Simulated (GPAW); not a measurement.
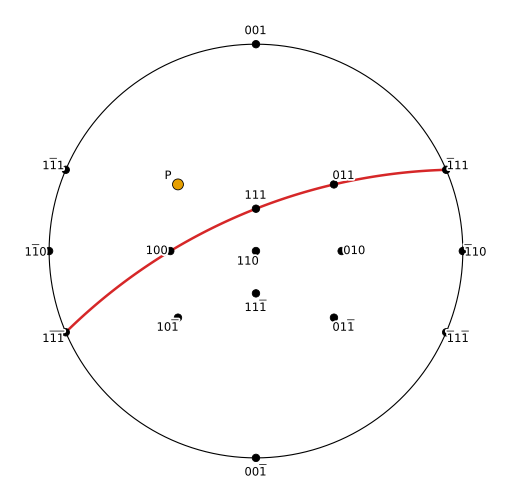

Stereographic projection of plane normals (upper hemisphere) centred on (1 1 0). Crystal: CaC2, a cell listed in the Materials Project, as set up for an electronic-structure calculation. Geometry calculated from the standardised cell; symmetry tolerance 0.002 Å.

a = 3.869 Å, b = 3.869 Å, c = 6.404 Å, α = 90.00°, β = 90.00°, γ = 90.00°.

### Index the pole marked P.

P is (1 0 1), 52.8° from the centre.

### Which zone does the coloured great circle trace?

The zone [0 1 −1]: its poles satisfy k − l = 0.

### What is the angle between the normals of (−1 1 1) and (0 0 1), and what are their d_hkl = 1/|g|?

66.9°; d = 2.516 Å and 6.404 Å.

Timing: a run of the PBE single point behind this (3 atoms in its input) took 67 s of wall time on one thread of Intel Xeon Platinum 8488C (Sapphire Rapids). The host was shared with other jobs, which can slow a run.
